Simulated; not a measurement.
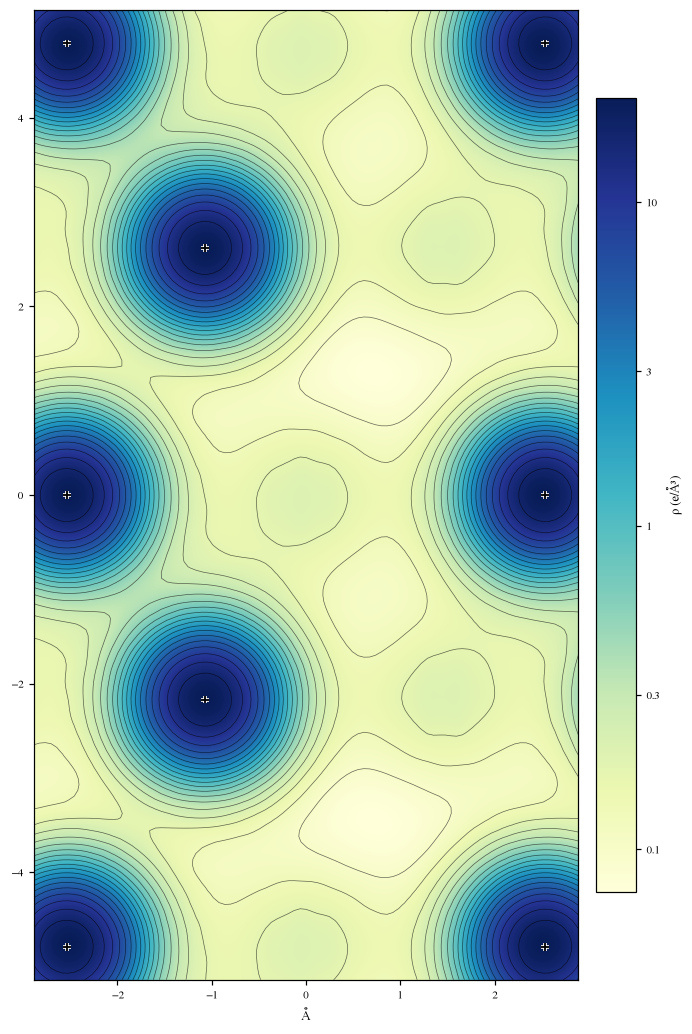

The valence pseudo-density on a plane through atoms (crosses mark nuclei in the plane).

Computed with an electronic-structure code, DFT PBEsol, scalar-relativistic, plane waves, PAW.

Candidates:
A. Cu, a = 2.89 Å, b = 2.89 Å, c = 2.75 Å, α = 90.00°, β = 90.00°, γ = 90.00°. Space group I4/mmm; a cell that goes back to a database of computed crystals (as listed there, or changed since), not necessarily the ambient phase; computed without spin polarisation.
B. Ag, a = 5.07 Å, b = 2.93 Å, c = 4.79 Å, α = 90.00°, β = 90.00°, γ = 90.00°. Space group C2/m; changed on purpose from its base cell (atom 1 (Ag) moved by (+0.225, -0.225) A along y and z); not relaxed (largest force 1.2 eV/Å); computed pressure about −3 GPa in this cell.

> Which candidate gave the map?

Candidate B: Ag on the (010) plane of the conventional cell, which holds Ag. Ag–Ag (2.62 Å): ρ is about 0.35 e/Å³ halfway. Ag–Ag (3.00 Å): the density is about 0.18 e/Å³ at the midpoint.

Run times: of two timed runs behind this (PBEsol single point), the shorter took 14 s of wall time and the longer 75 s, on one thread of Arm Neoverse V1 or Intel Xeon at 2.5 GHz (Skylake/Cascade Lake). The hosts were shared, so the times are rough. The program was a development build.
